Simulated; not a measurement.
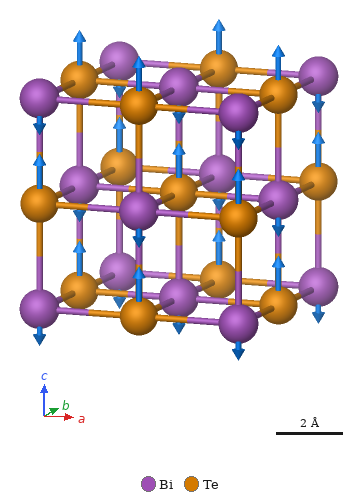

One vibrational mode of a crystal of BiTe at the zone centre. The blue arrows are the displacements of the atoms (eigenvector over the root of the mass), of arbitrary overall length and sign. Style: ball-and-stick. Shown: the conventional cell (4 times the calculation's cell), slightly off an axis. Lengths and directions refer to the drawn axes.

Computed with an electronic-structure code, DFT PBE, scalar-relativistic, plane waves, PAW. Settings: plane-wave cutoff 420 eV; k-point mesh 12 × 12 × 12; occupations fermi dirac; smearing width 0.15 eV; no spin polarisation.

The frequencies depend somewhat on the k-mesh and the smearing.

What mode is this, and where does it lie in the spectrum?

This is the T₁u mode (triply degenerate; one member of the set is drawn) at 85 cm⁻¹, the only optical level, infrared-active by symmetry. The Te sublattice moves against the Bi sublattice, along c; it stretches the shortest Bi–Te bonds (3.25 Å); the kinetic energy is shared as Te 62 %, Bi 38 %. The crystal is a metal, so free carriers screen the infrared response.

Timing: the PBE phonon run behind this needed 4.9 min (wall time) on 2 threads of Intel Xeon at 2.5 GHz (Skylake/Cascade Lake), with a peak memory of 1.8 GiB. Launch command: `dft run input.yaml --threads 2 --pin off --max-ram 6144MiB --backend cpu --events-out ev --progress --plain --runs-dir out`. The host was shared, and the program was a development build.
